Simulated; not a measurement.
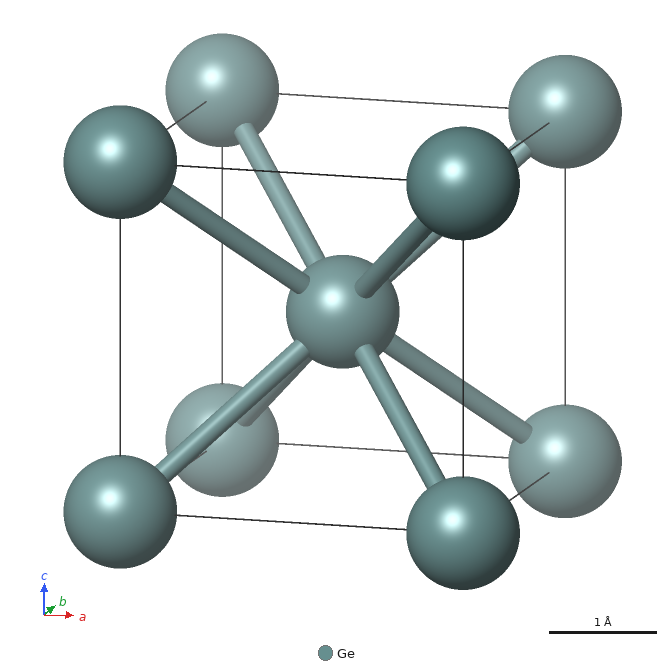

View slightly off an axis, drawn as a ball-and-stick model. The parallelepiped is the conventional unit cell.

The box has a = 3.348 Å, b = 3.348 Å, c = 3.348 Å, α = 90.00°, β = 90.00°, γ = 90.00°.

Determine the atoms per cell.

2 (germanium), counting shared atoms by their share.

Identify the Bravais lattice.

Body-centred cubic.

What is the Hermann-Mauguin symbol of the space group?

Im-3m (No. 229), with Ge on 2a.

Which textbook structure type do you recognise?

Body-centred cubic (W type).

The structure was taken from a measured structure from the Crystallography Open Database, with elements exchanged, so it need not be a known form of the compound. The final geometry of a relaxation with DFT r2SCAN, scalar-relativistic, plane waves, PAW is shown.

Time and hardware: the r2SCAN cell relaxation behind this took 18 s of wall time on one thread of Intel Xeon 6975P-C (Granite Rapids), with a peak memory of 0.47 GiB. The host was shared, and the program was a development build.
